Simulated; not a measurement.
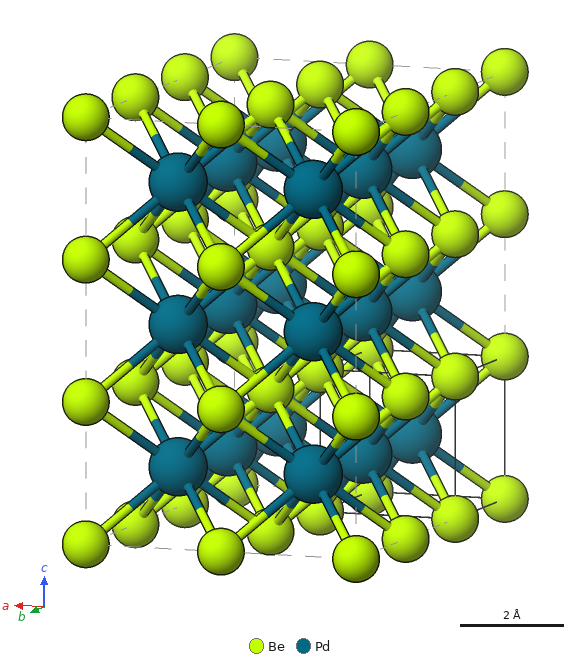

This ball-and-stick model is shown from a general direction. Shown are 2×3×3 repeats of the conventional unit cell, one of them outlined in solid lines. Cell: a = 2.813 Å, b = 2.813 Å, c = 2.813 Å, α = 90.00°, β = 90.00°, γ = 90.00°.

Describe this structure.

The stoichiometry is BePd. It is primitive cubic, space group Pm-3m (No. 221). Type of structure: caesium chloride (CsCl, B2) type. It has 2 atoms to the cell (1 Be, 1 Pd). Each Be atom has eight Pd in a cubic arrangement at about 2.4 Å around it. Each Pd has eight Be in a cubic arrangement at about 2.4 Å. Some metal-metal contacts may not be counted. The bonds build a three-dimensional framework.

Origin of the cell: a structure as deposited in the Crystallography Open Database. Earlier steps of the study may have refined or changed the cell and positions. It was run through an electronic-structure code as a DFT input.

A run of the PBEsol single point behind this (2 atoms in its input) took 0.63 s (wall time) on 4 threads of Arm Neoverse N1. The host was shared with other jobs. The program was a development build.
